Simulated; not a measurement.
# ZnIn2S4: one candidate structure, part 2 of 3

Aim: relax ZnIn2S4 from this start, structure reported for this formula (P6_3mc, No. 186), and see where it ends.

DFT PBE, scalar-relativistic, plane waves, PAW. Earlier steps stand in the parts before.

## Step 3: Rough relaxation on the coarse mesh

input.yaml: that of step 2 with these lines changed.

```diff
@@ -33 +33,6 @@
   eigenvalues: true
+relax:
+  adjacent_minimum: "off"
+  f_tol: 0.04
+  max_steps: 70
+  cell: { stress_tol: 0.4 }
```

The run is started by

```sh
$ dft run input.yaml --threads 1 --pin off --max-ram 2560MiB --backend cpu --events-out ev --progress --plain --runs-dir out
```

The log of the run:

```text
Warning: RAYON_NUM_THREADS=1 ignored (pool sized by the plan → 1); use --threads N
[... 10 set-up lines as earlier in the session ...]
Crystal: 14 atoms, lattice volume = 316.809 Å³
Basis set: ecut = 420 eV, 6191 PW (Γ), exchange–correlation on 54×54×360 points (8 copies of the dense FFT grid, shifted against one another)
Bands: 76, of which v1, the nominal top of the filled ones, is band 62 counted from 1 (61 counted from 0)
[... 2 set-up lines as earlier in the session ...]
k-points: 7 of 36
[... 10 set-up lines as earlier in the session ...]
SCF iter   1: F=—  HF=-36252.968792 eV  |F-HF|=—  |Δ(HF+E_count)|=         —  Δρ=2.02e-3  dr2=9.78e-2  ethr=1.77e-3  ⟨swp⟩=6.7  Hψ=2185  notcnv=0  defer=3
preconditioner: auto → LDOS  [insulator: Δε(μ)=0.370 eV  Ē_g=12.447 eV  σ=0.100 eV  W_gap=0.75  n_scr=84 (ndim 8)  ℏωp=23.2 eV  f_vac=0.033  D(μ)=1.02/eV (n_scr^D=4)  ε∞_Penn≈4.5  β→1.0]
SCF iter   2: F=—  HF=-36253.027074 eV  |F-HF|=—  |Δ(HF+E_count)|=   5.83e-2  Δρ=4.07e-3  dr2=5.27e-1  ethr=7.89e-5  ⟨swp⟩=2.3  Hψ=1014  notcnv=0  defer=55
SCF iter   3: F=—  HF=-36252.959165 eV  |F-HF|=—  |Δ(HF+E_count)|=   6.79e-2  Δρ=1.87e-3  dr2=8.10e-2  ethr=7.89e-5  ⟨swp⟩=2.3  Hψ=1011  notcnv=0  defer=9
SCF iter   4: F=—  HF=-36252.946266 eV  |F-HF|=—  |Δ(HF+E_count)|=   1.29e-2  Δρ=3.53e-4  dr2=2.91e-3  ethr=6.54e-5  ⟨swp⟩=2.0  Hψ=592  notcnv=0  defer=9
SCF iter   5: F=—  HF=-36252.945941 eV  |F-HF|=—  |Δ(HF+E_count)|=   3.25e-4  Δρ=1.25e-4  dr2=3.83e-4  ethr=2.35e-6  ⟨swp⟩=2.0  Hψ=665  notcnv=0  defer=9
SCF iter   6: F=—  HF=-36252.945890 eV  |F-HF|=—  |Δ(HF+E_count)|=   5.16e-5  Δρ=5.76e-5  dr2=2.98e-5  ethr=3.09e-7  ⟨swp⟩=2.0  Hψ=657  notcnv=0  defer=9
SCF iter   7: F=—  HF=-36252.945890 eV  |F-HF|=—  |Δ(HF+E_count)|=   3.06e-7  Δρ=1.73e-5  dr2=2.56e-6  ethr=2.41e-8  ⟨swp⟩=2.0  Hψ=720  notcnv=0  defer=10
SCF iter   8: F=—  HF=-36252.945890 eV  |F-HF|=—  |Δ(HF+E_count)|=   9.85e-8  Δρ=4.53e-6  dr2=2.28e-7  ethr=2.06e-9  ⟨swp⟩=2.0  Hψ=619  notcnv=0  defer=10
SCF iter   9: F=-36252.945890 eV  HF=-36252.945890 eV  |F-HF|=2.12e-9  |Δ(HF+E_count)|=   1.58e-8  Δρ=1.30e-6  dr2=6.13e-9  ethr=8.06e-11  ⟨swp⟩=10.4  Hψ=2379  notcnv=0
SCF 1 converged in 9 iterations: F = -36252.945890 eV  dr2 = 6.13e-9
relax step   1: F+E_penalty+E_count = -36252.94589027 eV  Δ(F+E_penalty+E_count) = +0.000e0 eV  max|allowed force component| = 1.804e0 eV/Å  Δτ_max = 0.0000 Å  P = +5.256 GPa  Ω = 316.809 Å³  (9 SCF iters, dr2 threshold 1.00e-7 eV, accepted)
Crystal: 14 atoms, lattice volume = 332.519 Å³
Basis set: ecut = 420 eV, 6575 PW (Γ), exchange–correlation on 54×54×360 points (8 copies of the dense FFT grid, shifted against one another)
Initial density: handed on by an earlier stage of this run
Initial wavefunctions: those handed on with the density
iter 1 solved again at ethr=4.32e-4 eV; its pass at ethr=3.10e-3 eV (dr2=5.35e-1 eV) is discarded
SCF iter   1: F=—  HF=-36253.989224 eV  |F-HF|=—  |Δ(HF+E_count)|=         —  Δρ=9.67e-3  dr2=5.36e-1  ethr=4.32e-4  ⟨swp⟩=1.9  Hψ=2531  notcnv=0
preconditioner: auto → LDOS  [insulator: Δε(μ)=0.214 eV  Ē_g=12.106 eV  σ=0.100 eV  W_gap=0.74  n_scr=84 (ndim 8)  ℏωp=22.7 eV  f_vac=0.044  D(μ)=1.02/eV (n_scr^D=4)  ε∞_Penn≈4.5  β→1.0]
SCF iter   2: F=—  HF=-36254.377155 eV  |F-HF|=—  |Δ(HF+E_count)|=   3.88e-1  Δρ=1.05e-2  dr2=2.93e0  ethr=4.32e-4  ⟨swp⟩=3.0  Hψ=1736  notcnv=0  defer=66  recentre
preconditioner: auto → Resta (q_TF=auto, 2.315 Å⁻¹)  ε∞=4.4  [insulator: Δε(μ)=0.401 eV  Ē_g=12.223 eV  σ=0.100 eV  W_gap=0.99  n_scr=84 (ndim 8)  ℏωp=22.7 eV  f_vac=0.037  D(μ)=0.02/eV (n_scr^D=0)  ε∞_Penn≈4.4  β→0.5]
SCF iter   3: F=—  HF=-36253.875754 eV  |F-HF|=—  |Δ(HF+E_count)|=   5.01e-1  Δρ=4.07e-3  dr2=4.41e-2  ethr=4.32e-4  ⟨swp⟩=3.9  Hψ=1052  notcnv=0  defer=62
SCF iter   4: F=—  HF=-36253.866514 eV  |F-HF|=—  |Δ(HF+E_count)|=   9.24e-3  Δρ=6.41e-4  dr2=2.08e-3  ethr=3.56e-5  ⟨swp⟩=2.6  Hψ=1001  notcnv=0  defer=60
SCF iter   5: F=—  HF=-36253.866608 eV  |F-HF|=—  |Δ(HF+E_count)|=   9.44e-5  Δρ=1.91e-4  dr2=2.81e-4  ethr=1.68e-6  ⟨swp⟩=2.4  Hψ=775  notcnv=0  defer=60
SCF iter   6: F=—  HF=-36253.866545 eV  |F-HF|=—  |Δ(HF+E_count)|=   6.39e-5  Δρ=8.30e-5  dr2=3.18e-5  ethr=2.27e-7  ⟨swp⟩=2.0  Hψ=705  notcnv=0  defer=60
SCF iter   7: F=—  HF=-36253.866576 eV  |F-HF|=—  |Δ(HF+E_count)|=   3.13e-5  Δρ=7.73e-5  dr2=1.37e-5  ethr=2.57e-8  ⟨swp⟩=2.0  Hψ=736  notcnv=0  defer=60
SCF iter   8: F=—  HF=-36253.866573 eV  |F-HF|=—  |Δ(HF+E_count)|=   2.61e-6  Δρ=2.48e-5  dr2=2.11e-6  ethr=1.10e-8  ⟨swp⟩=2.0  Hψ=707  notcnv=0  defer=60
SCF iter   9: F=-36253.866575 eV  HF=-36253.866574 eV  |F-HF|=3.00e-7  |Δ(HF+E_count)|=   1.26e-6  Δρ=6.17e-6  dr2=1.75e-7  ethr=1.13e-9  ⟨swp⟩=13.1  Hψ=2667  notcnv=0
SCF 2 converged in 9 iterations: F = -36253.866575 eV  dr2 = 1.75e-7
relax step   2: F+E_penalty+E_count = -36253.86657474 eV  Δ(F+E_penalty+E_count) = -9.207e-1 eV  max|allowed force component| = 6.438e-1 eV/Å  Δτ_max = 0.1942 Å  P = +0.117 GPa  Ω = 332.519 Å³  energy of the carried Pulay correction = -4.192e-3 eV  (9 SCF iters, dr2 threshold 1.40e-6 eV, accepted)
Crystal: 14 atoms, lattice volume = 334.739 Å³
Basis set: ecut = 420 eV, 6611 PW (Γ), exchange–correlation on 54×54×360 points (8 copies of the dense FFT grid, shifted against one another)
iter 1 solved again at ethr=2.51e-5 eV; its pass at ethr=3.10e-3 eV (dr2=3.11e-2 eV) is discarded
SCF iter   1: F=—  HF=-36253.962087 eV  |F-HF|=—  |Δ(HF+E_count)|=         —  Δρ=2.97e-3  dr2=3.19e-2  ethr=2.51e-5  ⟨swp⟩=1.9  Hψ=2619  notcnv=0
preconditioner: auto → LDOS  [insulator: Δε(μ)=0.598 eV  Ē_g=12.106 eV  σ=0.100 eV  W_gap=0.76  n_scr=84 (ndim 8)  ℏωp=22.6 eV  f_vac=0.039  D(μ)=1.04/eV (n_scr^D=4)  ε∞_Penn≈4.5  β→1.0]
SCF iter   2: F=—  HF=-36253.979507 eV  |F-HF|=—  |Δ(HF+E_count)|=   1.74e-2  Δρ=2.62e-3  dr2=1.41e-1  ethr=2.51e-5  ⟨swp⟩=3.7  Hψ=1091  notcnv=0  recentre
SCF iter   3: F=—  HF=-36253.955695 eV  |F-HF|=—  |Δ(HF+E_count)|=   2.38e-2  Δρ=1.27e-3  dr2=1.29e-2  ethr=2.51e-5  ⟨swp⟩=2.0  Hψ=1057  notcnv=0  defer=32
SCF iter   4: F=—  HF=-36253.953687 eV  |F-HF|=—  |Δ(HF+E_count)|=   2.01e-3  Δρ=3.16e-4  dr2=1.07e-3  ethr=1.04e-5  ⟨swp⟩=2.1  Hψ=881  notcnv=0  defer=32
SCF iter   5: F=—  HF=-36253.953339 eV  |F-HF|=—  |Δ(HF+E_count)|=   3.48e-4  Δρ=8.53e-5  dr2=3.44e-5  ethr=8.66e-7  ⟨swp⟩=2.0  Hψ=625  notcnv=0  defer=32
SCF iter   6: F=—  HF=-36253.953343 eV  |F-HF|=—  |Δ(HF+E_count)|=   3.17e-6  Δρ=3.47e-5  dr2=5.53e-6  ethr=2.77e-8  ⟨swp⟩=2.0  Hψ=709  notcnv=0  defer=32
SCF iter   7: F=-36253.953343 eV  HF=-36253.953343 eV  |F-HF|=1.78e-8  |Δ(HF+E_count)|=   7.03e-7  Δρ=1.14e-5  dr2=5.12e-7  ethr=1.13e-9  ⟨swp⟩=12.3  Hψ=2575  notcnv=0
SCF 3 converged in 7 iterations: F = -36253.953343 eV  dr2 = 5.12e-7
relax step   3: F+E_penalty+E_count = -36253.95334325 eV  Δ(F+E_penalty+E_count) = -8.677e-2 eV  max|allowed force component| = 2.956e-1 eV/Å  Δτ_max = 0.0553 Å  P = -0.372 GPa  Ω = 334.739 Å³  energy of the carried Pulay correction = -4.768e-3 eV  (7 SCF iters, dr2 threshold 1.40e-6 eV, accepted)
[... 12 lines left out ...]
relax step   4: F+E_penalty+E_count = -36253.99661411 eV  Δ(F+E_penalty+E_count) = -4.327e-2 eV  max|allowed force component| = 1.215e-1 eV/Å  Δτ_max = 0.0481 Å  P = -0.369 GPa  Ω = 337.783 Å³  energy of the carried Pulay correction = -5.551e-3 eV  (7 SCF iters, dr2 threshold 1.40e-6 eV, accepted)
[... 12 lines left out ...]
relax step   5: F+E_penalty+E_count = -36254.00108022 eV  Δ(F+E_penalty+E_count) = -4.466e-3 eV  max|allowed force component| = 1.474e-1 eV/Å  Δτ_max = 0.0623 Å  P = +0.040 GPa  Ω = 337.050 Å³  energy of the carried Pulay correction = -5.363e-3 eV  (7 SCF iters, dr2 threshold 9.22e-7 eV, accepted)
[... 11 lines left out ...]
relax step   6: F+E_penalty+E_count = -36254.00870676 eV  Δ(F+E_penalty+E_count) = -7.627e-3 eV  max|allowed force component| = 5.376e-2 eV/Å  Δτ_max = 0.0444 Å  P = -0.082 GPa  Ω = 340.354 Å³  energy of the carried Pulay correction = -6.208e-3 eV  (6 SCF iters, dr2 threshold 1.36e-6 eV, accepted)
[... 10 lines left out ...]
relax step   7: F+E_penalty+E_count = -36254.00980427 eV  Δ(F+E_penalty+E_count) = -1.098e-3 eV  max|allowed force component| = 4.213e-2 eV/Å  Δτ_max = 0.0144 Å  P = +0.053 GPa  Ω = 338.730 Å³  energy of the carried Pulay correction = -5.794e-3 eV  (6 SCF iters, dr2 threshold 1.81e-7 eV, accepted)
[... 10 lines left out ...]
relax step   8: F+E_penalty+E_count = -36254.01009367 eV  Δ(F+E_penalty+E_count) = -2.894e-4 eV  max|allowed force component| = 5.868e-3 eV/Å  Δτ_max = 0.0049 Å  P = +0.002 GPa  Ω = 338.743 Å³  energy of the carried Pulay correction = -5.797e-3 eV  (6 SCF iters, dr2 threshold 1.11e-7 eV, accepted)
Initial wavefunctions: pseudopotential atomic-orbital guess (no wavefunctions were taken with the density)
iter 1 solved again at ethr=1.19e-7 eV; its pass at ethr=3.10e-3 eV (dr2=1.47e-4 eV) is discarded
SCF iter   1: F=—  HF=-36254.008097 eV  |F-HF|=—  |Δ(HF+E_count)|=         —  Δρ=2.87e-4  dr2=1.21e-5  ethr=1.19e-7  ⟨swp⟩=3.1  Hψ=3608  notcnv=0
preconditioner: auto → LDOS  [insulator: Δε(μ)=0.122 eV  Ē_g=12.141 eV  σ=0.100 eV  W_gap=0.56  n_scr=84 (ndim 8)  ℏωp=22.5 eV  f_vac=0.044  D(μ)=0.79/eV (n_scr^D=4)  ε∞_Penn≈4.4  β→1.0]
SCF iter   2: F=—  HF=-36254.015557 eV  |F-HF|=—  |Δ(HF+E_count)|=   7.46e-3  Δρ=1.06e-4  dr2=2.57e-5  ethr=9.73e-9  ⟨swp⟩=2.0  Hψ=967  notcnv=0
SCF iter   3: F=—  HF=-36254.015552 eV  |F-HF|=—  |Δ(HF+E_count)|=   4.95e-6  Δρ=5.63e-5  dr2=7.89e-6  ethr=9.73e-9  ⟨swp⟩=2.0  Hψ=967  notcnv=0
SCF iter   4: F=—  HF=-36254.015591 eV  |F-HF|=—  |Δ(HF+E_count)|=   3.84e-5  Δρ=1.37e-5  dr2=8.00e-7  ethr=6.36e-9  ⟨swp⟩=2.0  Hψ=754  notcnv=0
SCF iter   5: F=—  HF=-36254.015591 eV  |F-HF|=—  |Δ(HF+E_count)|=   1.61e-7  Δρ=3.39e-6  dr2=2.11e-7  ethr=6.45e-10  ⟨swp⟩=3.0  Hψ=967  notcnv=0
SCF iter   6: F=-36254.015591 eV  HF=-36254.015591 eV  |F-HF|=8.08e-10  |Δ(HF+E_count)|=   3.42e-8  Δρ=9.29e-7  dr2=6.92e-9  ethr=7.23e-12  ⟨swp⟩=4.3  Hψ=2193  notcnv=0
SCF 9 converged in 6 iterations: F = -36254.015591 eV  dr2 = 6.92e-9
relax step   9: F+E_penalty+E_count = -36254.01559069 eV  Δ(F+E_penalty+E_count) = -5.497e-3 eV  max|allowed force component| = 5.971e-3 eV/Å  Δτ_max = 0.0000 Å  P = -0.003 GPa  Ω = 338.743 Å³  stress off target by 7.63e-3 GPa  SCF on the basis re-selected at this cell (its energy is not comparable with the rows above)  (6 SCF iters)
basis re-selected at this cell: Δ(F+E_penalty+E_count) = -5.497e-3 eV, ΔP = -0.005 GPa vs the last step (what re-selecting the basis moved, of the pressure what is left beyond the Pulay correction that the steps carried, after the strain that the cell walked since its last selection, with what the two solves' SCF thresholds leave and, on support functions, any second-order correction that the steps lacked; it is no measure of the basis error at this ecutwfc). This SCF's stress stands 7.63e-3 GPa from its target on what of the cell is left free (relax.cell.stress_tol is 4.00e-1 GPa) and its largest allowed force component is 5.97e-3 eV/Å (relax.f_tol is 4.00e-2 eV/Å): within both
SCF converged after 6 iterations
Free energy (F): -36254.015591 eV
Harris-Foulkes:  -36254.015591 eV  (|F-HF|=8.08e-10)
Internal energy: -36254.011620 eV  (E = F + TS)
E sigma→0 (E₀):  -36254.013605 eV
Entropy (-TS):   -0.003971 eV (-0.284 meV/atom)
Fermi energy:    6.098129 eV
--- Per-component energies (eV) ---
  E_band       = -316.046523
  E_kinetic    = 2082.923578
  E_local      = -10876.795679  (includes V_loc(G=0)·N_el)
  E_nonlocal   = 2932.244770
  E_hartree    = 4400.581590
  E_xc         = -1905.197531
  E_vxc        = -1191.499630  (∫ρ·V_xc dr)
  E_paw        = -25089.137573  (= ΣΔE_a)
  E_vpaw       = -2064.081357  (= ΣTr[D̂ρ^β])
  E_aug_tail   = -0.000586  (compensation charges beyond the density's cutoff)
  E_ewald      = -7798.630189
  E_smearing   = -0.003971  (= −TS)
  E_closure    = 0.000000  (closes the sum)
  Σ components = -36254.015591   (vs F -36254.015591, Δ=0.00e0)
--- Forces (eV/Å), atoms counted from 1 ---
  atom   1  Zn     0.00000000     0.00000000     0.00077312
  atom   2  Zn     0.00000000    -0.00000000     0.00077312
  atom   3  In     0.00000000    -0.00000000     0.00373944
  atom   4  In     0.00000000     0.00000000     0.00373944
  atom   5  In     0.00000000     0.00000000     0.00140552
  atom   6  In     0.00000000    -0.00000000     0.00140552
  atom   7  S      0.00000000     0.00000000     0.00178723
  atom   8  S      0.00000000     0.00000000     0.00178723
  atom   9  S     -0.00000000    -0.00000000    -0.00072626
  atom  10  S     -0.00000000     0.00000000    -0.00072626
  atom  11  S      0.00000000    -0.00000000    -0.00597196
  atom  12  S      0.00000000     0.00000000    -0.00597196
  atom  13  S     -0.00000000     0.00000000    -0.00101644
  atom  14  S      0.00000000     0.00000000    -0.00101644
  max |Σ_I F_I| component: 1.87e-5 eV/Å
--- Stress (GPa, compression-positive) ---
       -0.000897       0.000000       0.000000
        0.000000      -0.000897      -0.000000
        0.000000      -0.000000      -0.007627
  P = ⅓ Tr σ = -0.0031 GPa (-0.031 kbar)
--- Band table (eV; the first three rows and the last of 7) ---
  k-point 0: bands = ["-9.5044", "-9.5044", "-9.3261", "-9.3261", "-9.3261", "-9.3261", "-9.1668", "-9.1668", "-9.1668", "-9.1668", "-8.6864", "-8.6864", "-8.6864", "-8.6864", "-8.6704", "-8.6703", "-8.5545", "-8.5545", "-8.5545", "-8.5545", "-8.0872", "-8.0845", "-7.4493", "-7.4392", "-6.4964", "-6.4751", "-5.8162", "-5.8004", "-0.3723", "-0.3508", "0.0074", "0.0074", "0.0074", "0.0074", "0.3398", "0.4523", "0.4523", "0.4523", "0.4523", "0.4676", "1.6515", "1.9732", "3.1601", "3.5347", "3.5347", "3.5351", "3.5351", "3.7028", "4.2965", "4.2965", "4.2996", "4.2996", "4.5584", "4.5584", "4.5613", "4.5613", "4.6553", "5.3258", "6.0024", "6.0024", "6.0026", "6.0026", "6.1249", "6.6569", "7.4657", "7.6192", "8.6909", "8.7502", "9.0346", "9.1889", "10.4024", "10.4024", "10.4102", "10.4102", "10.4466", "10.4864"]
  k-point 1: bands = ["-9.5400", "-9.5400", "-9.3696", "-9.3696", "-9.3049", "-9.3049", "-9.1833", "-9.1832", "-9.1648", "-9.1648", "-8.7972", "-8.7971", "-8.6690", "-8.6690", "-8.6241", "-8.6241", "-8.5687", "-8.5687", "-8.5500", "-8.5500", "-7.7948", "-7.7915", "-7.2566", "-7.2468", "-6.2827", "-6.2633", "-5.6761", "-5.6620", "-0.3078", "-0.2764", "0.0161", "0.0172", "0.0633", "0.0633", "0.3541", "0.4080", "0.4338", "0.4517", "0.4517", "0.4911", "1.4922", "1.6087", "2.4547", "2.5415", "2.9790", "3.1746", "3.2419", "3.2437", "3.3786", "3.5846", "3.8267", "3.8319", "3.8430", "3.9309", "4.6598", "4.6659", "4.7582", "4.8741", "5.2778", "5.4641", "5.6545", "5.6574", "7.0516", "7.1857", "8.0190", "8.1074", "9.2507", "9.3363", "9.6963", "9.8239", "10.0333", "10.1118", "10.5565", "10.6626", "10.7838", "10.7922"]
  k-point 2: bands = ["-9.6500", "-9.6500", "-9.3826", "-9.3826", "-9.2705", "-9.2705", "-9.2040", "-9.2040", "-9.1521", "-9.1521", "-8.9622", "-8.9621", "-8.6472", "-8.6471", "-8.6037", "-8.6037", "-8.5514", "-8.5514", "-8.5269", "-8.5269", "-7.1537", "-7.1505", "-6.7876", "-6.7805", "-5.8954", "-5.8859", "-5.3758", "-5.3701", "-0.4947", "-0.4826", "0.0807", "0.0956", "0.1780", "0.1780", "0.2560", "0.2619", "0.3835", "0.4012", "0.4588", "0.4589", "0.5465", "0.5754", "1.6070", "1.6717", "2.1495", "2.2214", "2.5470", "2.6091", "2.7392", "2.7431", "3.2377", "3.2465", "3.3043", "3.4332", "3.9634", "4.0527", "4.5647", "4.5848", "5.0698", "5.0864", "5.4626", "5.5051", "7.2167", "7.3076", "7.6690", "7.7303", "8.5749", "8.6802", "9.9877", "10.2117", "10.2517", "10.4856", "11.1474", "11.1689", "11.1824", "11.3823"]
  k-point 6: bands = ["-9.7041", "-9.7041", "-9.3751", "-9.3751", "-9.2750", "-9.2750", "-9.1791", "-9.1791", "-9.1761", "-9.1761", "-8.9458", "-8.9458", "-8.8007", "-8.8007", "-8.5581", "-8.5581", "-8.5528", "-8.5528", "-8.5392", "-8.5392", "-6.4611", "-6.4611", "-6.2183", "-6.2183", "-5.8113", "-5.8113", "-5.1425", "-5.1425", "-0.7400", "-0.7400", "-0.2517", "-0.2517", "0.2289", "0.2293", "0.2522", "0.2522", "0.3733", "0.3733", "0.4273", "0.4273", "0.7908", "0.7908", "1.1983", "1.1983", "1.4720", "1.4720", "1.4774", "1.5424", "2.1903", "2.4713", "2.6455", "2.6455", "2.9540", "3.1622", "3.1622", "3.3226", "3.6807", "3.6807", "4.3008", "4.4854", "5.5537", "5.5537", "7.8575", "7.8575", "8.1267", "8.1267", "9.4743", "9.4743", "9.9291", "10.3163", "11.0023", "11.3211", "11.3211", "11.5350", "12.1079", "12.1079"]
--- Relaxed structure (8 steps of the walk, 8 accepted, 1 SCFs on fresh bases) ---
  F+E_penalty+E_count = -36254.01559069 eV   max|allowed force component| = 5.971e-3 eV/Å   (the final SCF, on the basis selected at the relaxed cell)
  cell:  # Å, volume = 338.7426 Å³
    - [3.9236231769809766, 1.3233471262206404e-33, 3.19053553718949e-33]
    - [-1.9618115884904883, 3.3979573461429324, 2.9987638192198537e-18]
    - [1.3015272332992626e-32, 2.2197085212621603e-17, 25.40765437807393]
  atoms:
    - { symbol: Zn, position: [3.41253640857705e-19, 6.825072817153761e-19, 0.4109830428632225] }
    - { symbol: Zn, position: [3.412536408576892e-19, 6.825072817154162e-19, 0.9109830428632224] }
    - { symbol: In, position: [0.33333333333333326, 0.6666666666666665, 0.09806492957574203] }
    - { symbol: In, position: [0.6666666666666665, 0.33333333333333326, 0.598064929575742] }
    - { symbol: In, position: [0.6666666666666665, 0.33333333333333326, 0.25597581451407725] }
    - { symbol: In, position: [0.33333333333333326, 0.6666666666666665, 0.755975814514077] }
    - { symbol: S, position: [0.6666666666666665, 0.33333333333333326, 0.4301437182591016] }
    - { symbol: S, position: [0.33333333333333326, 0.6666666666666665, 0.9301437182591014] }
    - { symbol: S, position: [-4.93734578086472e-19, -9.874691561729482e-19, 0.05529040493318598] }
    - { symbol: S, position: [-4.937345780864781e-19, -9.874691561729574e-19, 0.555290404933186] }
    - { symbol: S, position: [0.33333333333333326, 0.6666666666666665, 0.1947960166742299] }
    - { symbol: S, position: [0.6666666666666665, 0.33333333333333326, 0.69479601667423] }
    - { symbol: S, position: [-5.1631157743737816e-20, -1.0326231548749528e-19, 0.30524607318044067] }
    - { symbol: S, position: [-5.163115774374783e-20, -1.0326231548747563e-19, 0.8052460731804405] }
```

It took 3 min on 1 thread of Arm Neoverse V2, shared host; peak memory 0.58 GiB.

The steps of the relaxation:

| step | energy from step 1 (eV/cell) | largest force component (eV/Å) | pressure (GPa) | volume (Å³) |
| --- | --- | --- | --- | --- |
| 1 | 0.0000 | 1.8038 | 5.26 | 316.81 |
| 2 | -0.9207 | 0.6438 | 0.12 | 332.52 |
| 3 | -1.0075 | 0.2956 | -0.37 | 334.74 |
| 4 | -1.0507 | 0.1215 | -0.37 | 337.78 |
| 5 | -1.0552 | 0.1474 | 0.04 | 337.05 |
| 6 | -1.0628 | 0.0538 | -0.08 | 340.35 |
| 7 | -1.0639 | 0.0421 | 0.05 | 338.73 |
| 8 | -1.0642 | 0.0059 | 0.00 | 338.74 |
| 9 | -1.0697 | 0.0060 | 0.00 | 338.74 |

Step 1 is the start. Step 9 repeats the geometry before it on a plane-wave basis chosen anew for that cell, so its energy need not be comparable with the rows above.

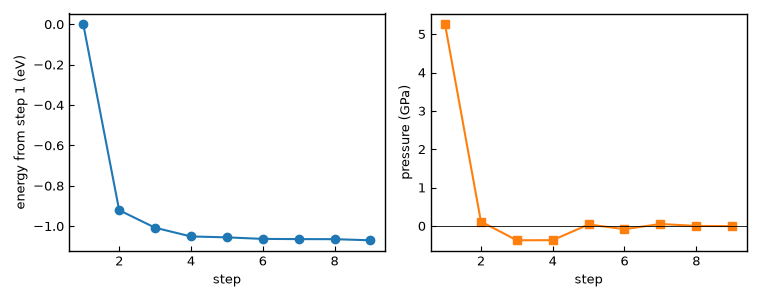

Energy and pressure along the relaxation.

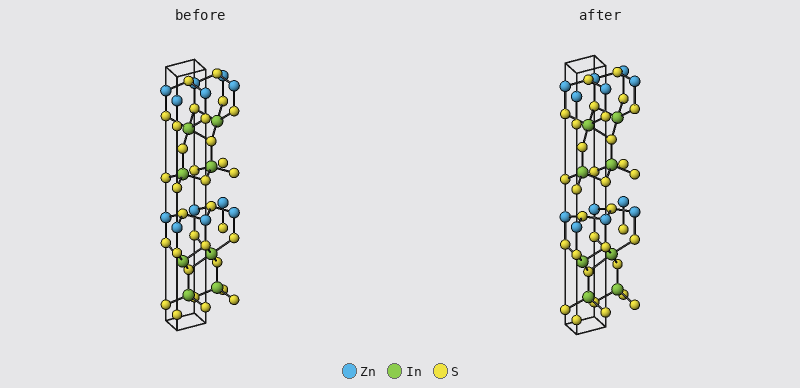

Before and after, at one scale.

|  | before | after | change |
| --- | --- | --- | --- |
| a (Å) | 3.850 | 3.924 | +1.9 % |
| b (Å) | 3.850 | 3.924 | +1.9 % |
| c (Å) | 24.680 | 25.408 | +2.9 % |
| volume (Å³/atom) | 22.63 | 24.20 | +6.9 % |
| shortest distance (Å) | 2.355 | 2.317 | -1.6 % |
| space group (0.01 Å) | P6_3mc | P6_3mc | same |

Forces and stress were held to the start's 12 operations: a distortion of lower symmetry was not tested.

[end of part 2 of 3]
